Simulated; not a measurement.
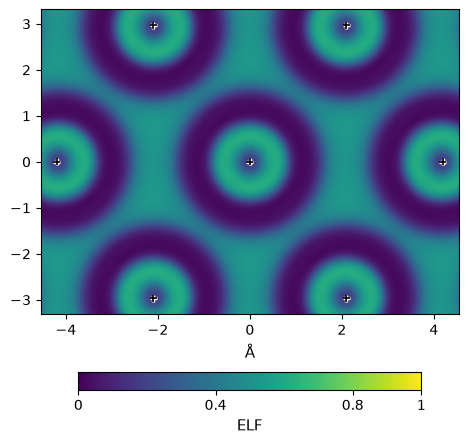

The ELF on a plane through atoms (crosses mark nuclei in the plane).

Level of theory: DFT PBE, scalar-relativistic, plane waves, PAW.

Candidates:
A. WO₂, a = 5.00 Å, b = 5.00 Å, c = 2.70 Å, α = 90.00°, β = 90.00°, γ = 90.00°. Space group P4₂/mnm; started from the rutile prototype, which need not be the ambient phase.
B. Na, a = 4.20 Å, b = 4.20 Å, c = 4.20 Å, α = 90.00°, β = 90.00°, γ = 90.00°. Space group Im-3m; a structure from a database of computed crystals, not necessarily the ambient phase; computed without spin polarisation.

Q: Which candidate gave the map?

A: Candidate B: Na on the (011̄) plane of the conventional cell, which holds Na. Na–Na (3.63 Å): the ELF is about 0.40 at the midpoint.

Cost: of two timed runs behind this (PBE cell relaxation), the shorter took 2.1 s of wall time and the longer 44 s, on 1 to 4 threads of Arm Neoverse V1 or Intel Xeon Platinum 8488C (Sapphire Rapids). The hosts were shared, and the program was a development build.
